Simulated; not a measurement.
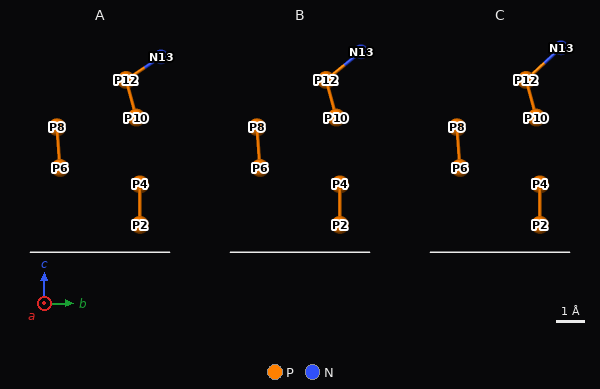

3 geometries from one constrained relaxation of a slab of composition P₁₂N (cut from the Cmce phase), in shuffled order. Style: ball-and-stick. Shown: the cell of the calculation, outlined in the plane, without the vacuum, along the a axis.

Case: N over the place (0/4, 1/4) of the surface cell, its height relaxed. The slab is the (0 0 1) face of P with N on it. 12 atoms are held fixed.

Method: DFT PBE+D3(BJ), scalar-relativistic, plane waves, PAW. Settings: plane-wave cutoff 420 eV; k-point mesh 5 × 6 × 1; occupations gaussian; smearing width 0.1 eV; no spin polarisation; dipole correction; atoms relaxed in a fixed cell; force threshold 0.02 eV/Å; at most 25 steps.

Order the frames from highest to lowest energy.

C, B, A. They are steps 0, 1, 4, at +0.551 eV per cell of the calculation, +0.191 eV per cell of the calculation relative to the last. After 3 accepted moves (4 points after the start) the energy has fallen by 0.551 eV per cell of the calculation. The largest force component left free by the constraints goes from 3 to 0.00024 eV/Å. 1 step only repeated the SCF at the same geometry. The largest move is that of the N atom, 0.33 Å along the normal (−c). P stays in place. The cell doesn't change. Among the contacts that change: N–P 1.785 → 1.585 Å. Bond angles that change, for instance: P–P–N 96.7° → 90.0°, P–P–N 118.0° → 113.4°. The run took 3.1 min on 2 threads of Arm Neoverse V2, with other jobs on the host, peak memory 1.2 GiB.

Limits of the set-up: the cell has an odd number of electrons but was run without spin polarisation; the periodic images lie only 5.4 Å apart, so the values are limited by the cell's size.
